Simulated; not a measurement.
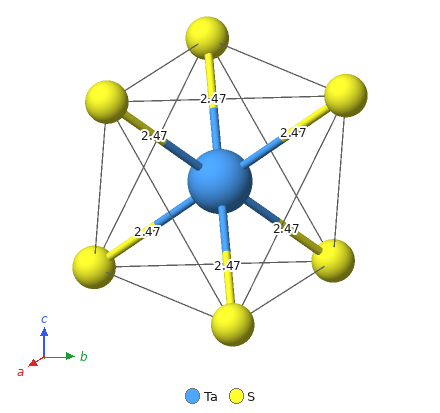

The TaS6 unit about Ta in TaS2. The structure is the input geometry of an electronic-structure calculation and need not be at equilibrium.

TaS2, space group P-3m1 (No. 164), a = 3.383 Å, b = 3.383 Å, c = 6.168 Å, α = 90.00°, β = 90.00°, γ = 120.00°

```json
{"site": "Ta", "Wyckoff": "1a", "x": "0.0000", "y": "0.0000", "z": "0.0000"}
{"site": "S", "Wyckoff": "2d", "x": "0.6667", "y": "0.3333", "z": "0.7543"}
```

**Compute the usual distortion measures of this polyhedron.**

It is closest to the octahedron.

```json
{"measure": "mean bond length", "value": "2.472 Å"}
{"measure": "bond-length distortion index (Baur)", "value": "0.000"}
{"measure": "effective coordination number (Hoppe)", "value": "6.00"}
{"measure": "shape measure against the octahedron", "value": "0.20"}
{"measure": "shape measure against the trigonal prism", "value": "15.63"}
{"measure": "centre off the ligands' centroid by", "value": "0.00 Å"}
{"measure": "polyhedral volume", "value": "20.03 Å³"}
{"measure": "quadratic elongation", "value": "1.004"}
{"measure": "bond-angle variance", "value": "14.6 deg²"}
```

Cost: the run behind this (3 atoms in its input) needed 94 s of wall time on one thread (processor not recorded). The program was a development build.
